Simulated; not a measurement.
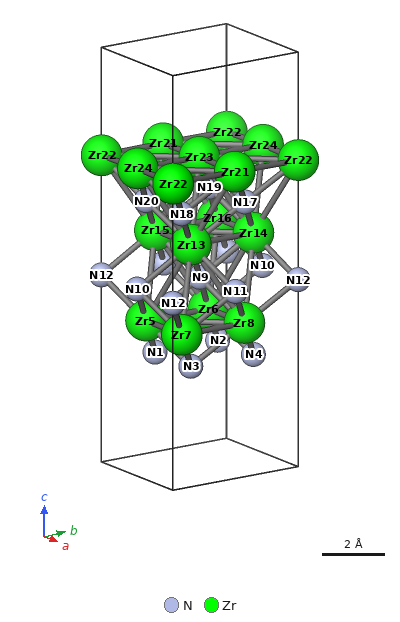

*The structure as given in the input (ball-and-stick view of the cell of the calculation, with the vacuum cut short, seen slightly off an axis; atoms are numbered from 1 in the order of the input). An atom can appear more than once, as a periodic image.*

Near neighbours in the periodic cell (some may lie outside the picture): N has 3 Zr at 2.28 Å; Zr has 6 N at 2.28 Å and 9 Zr at 3.22 to 3.26 Å; N has 6 Zr at 2.25 to 2.31 Å; Zr has 6 N at 2.25 to 2.31 Å and 12 Zr at 3.15 to 3.26 Å; Zr has 3 N at 2.25 to 2.28 Å and 9 Zr at 3.15 to 3.28 Å.

## Single-point calculation, with input and output: ZrN (part 1 of 2)

- system: ZrN (slab, 24 atoms in the cell)
- method: DFT PBE+D3(BJ), scalar-relativistic, plane waves, PAW, no spin polarisation

The structure derives from an entry of the Crystallography Open Database. It belongs to a series of runs on one base structure; here: the slab at its places in the relaxed adsorbed structure. Figures and captions count atoms from 1; the log counts them from 0 in places.

The input:
```yaml
crystal:
  lattice:
    - [6.4475937654, 0.0, 0.0]
    - [-3.2237968827, 5.5837799941, 0.0]
    - [0.0, 0.0, 26.1095478308]
  atoms:
    - { symbol: "N", position: [0.1666666667, 0.3333333334, 0.3064013231] }
    - { symbol: "N", position: [0.1666666667, 0.8333333334, 0.3064013231] }
    - { symbol: "N", position: [0.6666666667, 0.3333333334, 0.3064013231] }
    - { symbol: "N", position: [0.6666666667, 0.8333333333, 0.3064013231] }
    - { symbol: Zr, position: [0.3333333333, 0.1666666667, 0.3568085371] }
    - { symbol: Zr, position: [0.3333333333, 0.6666666667, 0.3568085371] }
    - { symbol: Zr, position: [0.8333333333, 0.1666666667, 0.3568085371] }
    - { symbol: Zr, position: [0.8333333333, 0.6666666667, 0.3568085371] }
    - { symbol: "N", position: [0.5, 0.5, 0.4072157512] }
    - { symbol: "N", position: [0.5, 0.0, 0.4072157512] }
    - { symbol: "N", position: [0.0, 0.5, 0.4072157512] }
    - { symbol: "N", position: [0.0, 0.0, 0.4072157512] }
    - { symbol: Zr, position: [0.6677955707, 0.3338977854, 0.4591064611] }
    - { symbol: Zr, position: [0.6670674397, 0.8335337198, 0.4592011193] }
    - { symbol: Zr, position: [0.1654798275, 0.3331998806, 0.459327687] }
    - { symbol: Zr, position: [0.1654798275, 0.8322799469, 0.459327687] }
    - { symbol: "N", position: [0.8336517226, 0.6690842524, 0.5086444331] }
    - { symbol: "N", position: [0.8336517226, 0.1645674702, 0.5086444331] }
    - { symbol: "N", position: [0.3336266643, 0.6668133321, 0.5093979983] }
    - { symbol: "N", position: [0.3319549442, 0.1659774721, 0.507352238] }
    - { symbol: Zr, position: [-0.006113192, 0.496943404, 0.5573769501] }
    - { symbol: Zr, position: [0.0021482148, 0.0010741074, 0.5572965365] }
    - { symbol: Zr, position: [0.5015957134, 0.4965616376, 0.5585288924] }
    - { symbol: Zr, position: [0.5015957134, 0.0050340758, 0.5585288924] }
basis:
  ecutwfc: 420
kpoints:
  mp_grid: { grid: [4, 4, 1] }
hamiltonian:
  xc: pbe
  dispersion: d3bj
scf:
  occupations: { method: gaussian, width: 0.1 }
output:
  forces: true
  eigenvalues: true
  write_density: true
  volumetric_format: npy
efield:
  axis: 3
  dipole_correction: true
  ramp_width: 0.04
```

Machine: 4 threads of Intel Xeon @ 2.50GHz (Skylake/Cascade Lake), 32 GiB of memory available, shared host.

Run as:
```bash
dft run input.yaml --threads 4 --pin off --max-ram 10240MiB --backend cpu --events-out ev --progress --plain --runs-dir out
```

Log:
```
Engine: dft, x86_64-unknown-linux-gnu
Pseudopotentials: kind: paw
Pseudopotential: N, paw, valence charge 5, recommended cutoff 420 eV (normal), N.paw
Pseudopotential: Zr, paw, valence charge 12, recommended cutoff 420 eV (normal), Zr.paw
Functional definition: PBE
  parameter kappa = 0.804
  parameter beta = 0.06672455060314922
  exchange = pbe_x(kappa = kappa, mu = beta*pi^2/3)
  correlation = pbe_c(beta = beta)
Crystal: 24 atoms, lattice volume = 939.995 Å³
Basis set: ecut = 420 eV, 18399 PW (Γ), exchange–correlation on 90×90×360 points (8 copies of the dense FFT grid, shifted against one another)
Bands: 126, of which v1, the nominal top of the filled ones, is band 102 counted from 1 (101 counted from 0)
Symmetry: 2 space group operations
Space group: Cm (ITA 8), of the structure as read, at distance tolerance 9.8e-5 Å
k-points: 7 of 16 (time reversal used)
Non-local potential: N, projectors of the file, l = 0: 2, l = 1: 2, l = 2: 1
Non-local potential: Zr, projectors of the file, l = 0: 3, l = 1: 2, l = 2: 2, l = 3: 2
PAW form: soft (Blöchl's): semilocal exchange-correlation on the pseudo side does not see the compensation charge
PAW one-centre angular grid: N, 110 points (default); XC on 64 Gauss nodes
PAW one-centre angular grid: Zr, 590 points (default); XC on 64 Gauss nodes
Initial density: superposition of atomic densities (neutral atoms: chi_scale 0, normalization atom), corrected by the library's trained network
Initial wavefunctions: pseudopotential atomic-orbital guess
Functional: x = pbe(κ = 0.804, μ = 0.2195149727645171), c = pbe(β = 0.06672455060314922)
SCF iter   1: F=—  HF=-54844.472615 eV  |F-HF|=—  |Δ(HF+E_count)|=         —  Δρ=1.46e-2  dr2=3.36e1  ethr=1.77e-3  p=0.517 e·Å  D=9.95e-2 V/Å  ΔV_dip=-2.60 eV  dr2_dipole=1.44e1  V_vac-E_F(+/−)=5.18/7.77 eV  ⟨swp⟩=7.0  Hψ=4056  notcnv=0  defer=6
efield: sawtooth ramp at fractional position 0.9125 (placed from the atoms, in the widest stretch of the axis that holds none; the zero of the levels goes with the place), width 0.0400; the density the first Hamiltonian is built on has a dipole p = 0.517 e·Å; the dipole correction subtracts the counter field D = 9.95e-2 V/Å, which shifts the + side's vacuum level by -2.60 eV against the − side's; the planar-averaged density in the ramp window peaks in size at 5.8e-6 e/Å³
preconditioner: auto → LDOS  [metal: Δε(μ)=0.059 eV  Ē_g=7.741 eV  σ=0.100 eV  W_gap=0.32  n_scr=148 (ndim 8)  ℏωp=12.6 eV  f_vac=0.610  D(μ)=8.39/eV (n_scr^D=40)  β→1.0]
SCF iter   2: F=—  HF=-54854.516463 eV  |F-HF|=—  |Δ(HF+E_count)|=    1.00e1  Δρ=7.40e-2  dr2=8.37e2  ethr=1.77e-3  p=1.158 e·Å  D=2.23e-1 V/Å  ΔV_dip=-5.82 eV  dr2_dipole=3.23e2  V_vac-E_F(+/−)=3.03/8.85 eV  ⟨swp⟩=3.3  Hψ=1639  notcnv=0  defer=93  recentre
SCF iter   3: F=—  HF=-54843.859966 eV  |F-HF|=—  |Δ(HF+E_count)|=    1.07e1  Δρ=1.07e-2  dr2=1.95e1  ethr=1.77e-3  p=0.610 e·Å  D=1.17e-1 V/Å  ΔV_dip=-3.07 eV  dr2_dipole=8.16e0  V_vac-E_F(+/−)=4.94/8.01 eV  ⟨swp⟩=2.6  Hψ=1531  notcnv=0  defer=15
SCF iter   4: F=—  HF=-54843.451532 eV  |F-HF|=—  |Δ(HF+E_count)|=   4.08e-1  Δρ=6.59e-3  dr2=6.39e0  ethr=1.77e-3  p=0.690 e·Å  D=1.33e-1 V/Å  ΔV_dip=-3.47 eV  dr2_dipole=2.74e0  V_vac-E_F(+/−)=4.72/8.19 eV  ⟨swp⟩=1.1  Hψ=1040  notcnv=0  defer=49
SCF iter   5: F=—  HF=-54843.523226 eV  |F-HF|=—  |Δ(HF+E_count)|=   7.17e-2  Δρ=1.23e-2  dr2=2.64e1  ethr=1.77e-3  p=0.800 e·Å  D=1.54e-1 V/Å  ΔV_dip=-4.02 eV  dr2_dipole=1.07e1  V_vac-E_F(+/−)=4.31/8.33 eV  ⟨swp⟩=2.0  Hψ=942  notcnv=0  defer=49  recentre
SCF iter   6: F=—  HF=-54843.354455 eV  |F-HF|=—  |Δ(HF+E_count)|=   1.69e-1  Δρ=1.78e-3  dr2=5.48e-1  ethr=1.77e-3  p=0.760 e·Å  D=1.46e-1 V/Å  ΔV_dip=-3.82 eV  dr2_dipole=2.16e-1  V_vac-E_F(+/−)=4.46/8.28 eV  ⟨swp⟩=2.0  Hψ=1188  notcnv=0  defer=73
SCF iter   7: F=—  HF=-54843.341327 eV  |F-HF|=—  |Δ(HF+E_count)|=   1.31e-2  Δρ=1.04e-3  dr2=1.27e-1  ethr=2.68e-4  p=0.748 e·Å  D=1.44e-1 V/Å  ΔV_dip=-3.76 eV  dr2_dipole=5.28e-2  V_vac-E_F(+/−)=4.46/8.23 eV  ⟨swp⟩=1.9  Hψ=1020  notcnv=0  defer=90
SCF iter   8: F=—  HF=-54843.338814 eV  |F-HF|=—  |Δ(HF+E_count)|=   2.51e-3  Δρ=4.27e-4  dr2=2.80e-2  ethr=6.25e-5  p=0.757 e·Å  D=1.46e-1 V/Å  ΔV_dip=-3.81 eV  dr2_dipole=9.31e-3  V_vac-E_F(+/−)=4.42/8.23 eV  ⟨swp⟩=2.0  Hψ=943  notcnv=0  defer=90
SCF iter   9: F=—  HF=-54843.339023 eV  |F-HF|=—  |Δ(HF+E_count)|=   2.09e-4  Δρ=5.95e-4  dr2=6.52e-2  ethr=1.37e-5  p=0.761 e·Å  D=1.46e-1 V/Å  ΔV_dip=-3.82 eV  dr2_dipole=2.51e-2  V_vac-E_F(+/−)=4.41/8.23 eV  ⟨swp⟩=1.9  Hψ=1032  notcnv=0  defer=90  recentre
SCF iter  10: F=—  HF=-54843.338823 eV  |F-HF|=—  |Δ(HF+E_count)|=   2.00e-4  Δρ=5.06e-4  dr2=4.60e-2  ethr=1.37e-5  p=0.762 e·Å  D=1.47e-1 V/Å  ΔV_dip=-3.83 eV  dr2_dipole=1.78e-2  V_vac-E_F(+/−)=4.40/8.23 eV  ⟨swp⟩=1.1  Hψ=769  notcnv=0  defer=90
SCF iter  11: F=—  HF=-54843.338420 eV  |F-HF|=—  |Δ(HF+E_count)|=   4.03e-4  Δρ=1.88e-4  dr2=5.87e-3  ethr=1.37e-5  p=0.762 e·Å  D=1.47e-1 V/Å  ΔV_dip=-3.83 eV  dr2_dipole=2.27e-3  V_vac-E_F(+/−)=4.39/8.23 eV  ⟨swp⟩=1.3  Hψ=848  notcnv=0  defer=90
SCF iter  12: F=—  HF=-54843.338366 eV  |F-HF|=—  |Δ(HF+E_count)|=   5.35e-5  Δρ=1.24e-5  dr2=3.49e-6  ethr=2.88e-6  p=0.763 e·Å  D=1.47e-1 V/Å  ΔV_dip=-3.83 eV  dr2_dipole=6.40e-8  V_vac-E_F(+/−)=4.39/8.23 eV  ⟨swp⟩=1.3  Hψ=893  notcnv=0  defer=90
SCF iter  13: F=—  HF=-54843.337825 eV  |F-HF|=—  |Δ(HF+E_count)|=   5.42e-4  Δρ=1.60e-5  dr2=2.51e-5  ethr=1.71e-9  p=0.763 e·Å  D=1.47e-1 V/Å  ΔV_dip=-3.83 eV  dr2_dipole=4.36e-6  V_vac-E_F(+/−)=4.39/8.23 eV  ⟨swp⟩=3.6  Hψ=1686  notcnv=0  defer=92
SCF iter  14: F=—  HF=-54843.337824 eV  |F-HF|=—  |Δ(HF+E_count)|=   5.71e-7  Δρ=1.08e-5  dr2=8.33e-6  ethr=1.71e-9  p=0.762 e·Å  D=1.47e-1 V/Å  ΔV_dip=-3.83 eV  dr2_dipole=1.42e-6  V_vac-E_F(+/−)=4.39/8.23 eV  ⟨swp⟩=3.0  Hψ=1502  notcnv=0  defer=92
SCF iter  15: F=—  HF=-54843.337824 eV  |F-HF|=—  |Δ(HF+E_count)|=   1.88e-7  Δρ=4.56e-6  dr2=1.85e-6  ethr=1.71e-9  p=0.762 e·Å  D=1.47e-1 V/Å  ΔV_dip=-3.83 eV  dr2_dipole=3.90e-7  V_vac-E_F(+/−)=4.39/8.23 eV  ⟨swp⟩=2.0  Hψ=949  notcnv=0  defer=92
SCF iter  16: F=—  HF=-54843.337824 eV  |F-HF|=—  |Δ(HF+E_count)|=   2.43e-8  Δρ=1.68e-6  dr2=1.81e-7  ethr=9.05e-10  p=0.762 e·Å  D=1.47e-1 V/Å  ΔV_dip=-3.83 eV  dr2_dipole=2.57e-8  V_vac-E_F(+/−)=4.39/8.23 eV  ⟨swp⟩=2.0  Hψ=994  notcnv=0  defer=92
SCF iter  17: F=-54843.337824 eV  HF=-54843.337824 eV  |F-HF|=2.27e-8  |Δ(HF+E_count)|=   1.61e-8  Δρ=7.15e-7  dr2=3.02e-8  ethr=4.90e-11  p=0.762 e·Å  D=1.47e-1 V/Å  ΔV_dip=-3.83 eV  dr2_dipole=4.18e-9  V_vac-E_F(+/−)=4.39/8.23 eV  ⟨swp⟩=20.9  Hψ=4667  notcnv=0
SCF 1 converged in 17 iterations: F = -54843.337824 eV  dr2 = 3.02e-8
  greatest PAW one-centre occupation: 0.996 electrons in one spin orbital (limit 2), on the Zr atom at site 21 (counted from 0), in its partial waves of l = 0
```

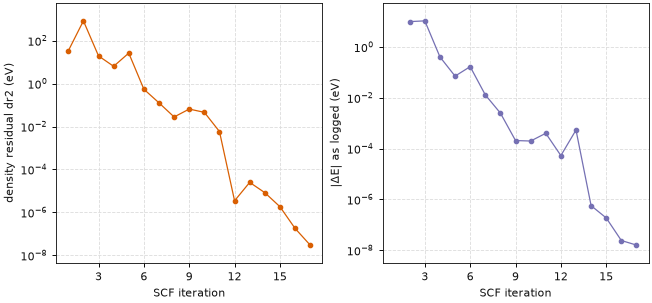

*Convergence of the self-consistent field: density residual dr2 and size of the energy change against the SCF iteration.*

The residual falls unevenly and jumps up by a factor of two or more 4 times on the way down.

```
SCF converged after 17 iterations
Free energy (F): -54843.337824 eV
Harris-Foulkes:  -54843.337824 eV  (|F-HF|=2.27e-8)
Internal energy: -54843.212186 eV  (E = F + TS)
E sigma→0 (E₀):  -54843.275005 eV
Entropy (-TS):   -0.125638 eV (-5.235 meV/atom)
Fermi energy:    0.829465 eV
Dipole field:    D = 0.146730 V/Å  (p = 0.762224 e·Å, saw-weighted, corrected)
Work function:   Φ+ = 4.3943 eV   Φ− = 8.2254 eV
Levels:          The Fermi level and band energies are counted from a zero that moves with the ramp; work functions are not
--- Per-component energies (eV) ---
  E_band       = -3531.790425
  E_kinetic    = 5563.813301
  E_local      = -229939.631371  (includes V_loc(G=0)·N_el)
  E_nonlocal   = 1487.173442
  E_hartree    = 111881.262821
  E_xc         = -2670.236344
  E_vxc        = -3220.016373  (∫ρ·V_xc dr)
  E_paw        = -36962.781149  (= ΣΔE_a)
  E_vpaw       = -1177.448520  (= ΣTr[D̂ρ^β])
  E_aug_tail   = 0.001374  (compensation charges beyond the density's cutoff)
  E_efield     = 0.055921  (sawtooth field / dipole correction)
  E_vefield    = -8.204599  (∫n·V_field dr)
  E_ewald      = 95804.366023
  E_disp       = -7.236203  (pairwise vdW)
  E_smearing   = -0.125638  (= −TS)
  E_closure    = -0.000000  (closes the sum)
  Σ components = -54843.337824   (vs F -54843.337824, Δ=0.00e0)
--- Forces (eV/Å), atoms counted from 1 ---
  atom   1  N     -0.00250030    -0.00305032     4.58210136
  atom   2  N     -0.00389180    -0.00064017     4.58210136
  atom   3  N      0.00130665     0.00075440     4.58018994
  atom   4  N      0.00259193     0.00149645     4.57561486
  atom   5  Zr     0.00951369     0.00549273    -6.04199083
  atom   6  Zr     0.01767748     0.01020610    -6.04371977
  atom   7  Zr    -0.00791971    -0.01620062    -6.09524001
  atom   8  Zr    -0.01799000     0.00124165    -6.09524001
  atom   9  N     -0.00617713     0.00535031     1.43659169
  atom  10  N      0.00154494    -0.00802471     1.43659169
  atom  11  N     -0.00125479    -0.00072445     1.41318822
  atom  12  N     -0.01461244    -0.00843650     1.45815617
  atom  13  Zr    -0.13868378    -0.08006912     0.13455167
  atom  14  Zr    -0.14746077    -0.08513651     0.19649391
  atom  15  Zr     0.14383703     0.11312631     0.08614247
  atom  16  Zr     0.16988877     0.06800337     0.08614247
  atom  17  N      0.00676199    -0.17286078    -0.06881602
  atom  18  N     -0.14632083     0.09228644    -0.06881602
  atom  19  N      0.00128109     0.00073964    -0.12187845
  atom  20  N      0.11440590     0.06605228     0.28593158
  atom  21  Zr     0.36723588     0.21202373     0.09099252
  atom  22  Zr    -0.07480575    -0.04318912     0.17368900
  atom  23  Zr    -0.29798367     0.19923933    -0.29134312
  atom  24  Zr     0.02355448    -0.35768109    -0.29134312
  max |Σ_I F_I| component: 9.16e-5 eV/Å
--- Band table (eV; the first three rows and the last of 7) ---
```

Timing: the PBE+D3(BJ) single point behind this (24 atoms in its input) needed 29 s (wall time) on 4 threads of Intel Xeon Platinum 8259CL (Skylake/Cascade Lake). The machine was shared, and the program was a development build.
